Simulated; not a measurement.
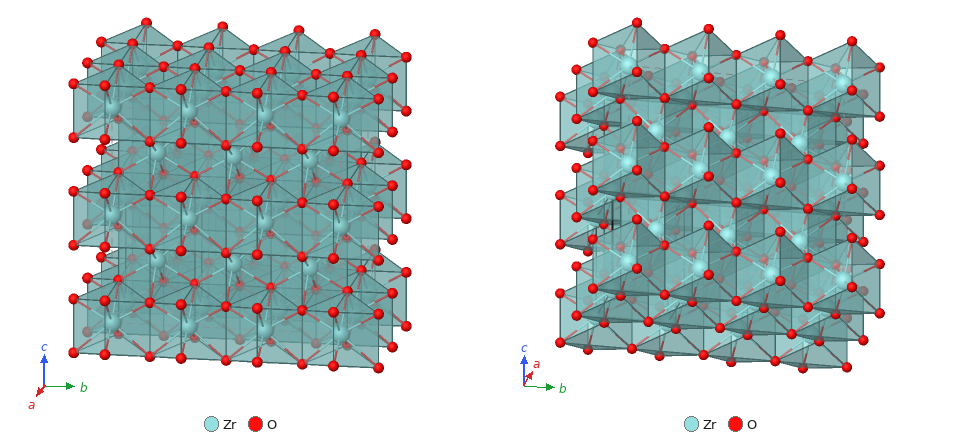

Polyhedra are drawn about Zr (bonds: O–Zr below 2.7 Å); other atoms are plain spheres. Two views of the same piece.

The compound is ZrO2 (space group P4_2/nmc, No. 137), taken as a calculation's input that goes back to an entry of the Crystallography Open Database (an earlier step may have relaxed or displaced it).

Sharing among the drawn polyhedra:

| site | polyhedron | corner-sharing neighbours | edge-sharing | face-sharing | bond (Å) |
| --- | --- | --- | --- | --- | --- |
| Zr | ZrO8 cube | 0 | 12 | 0 | 2.07–2.37 |

They form a three-dimensional framework of edge-sharing cubes.

Cost: the PBEsol single point behind this took 1.8 s (wall time) on 2 threads of Intel Xeon Platinum 8488C (Sapphire Rapids). Shared host; development build.
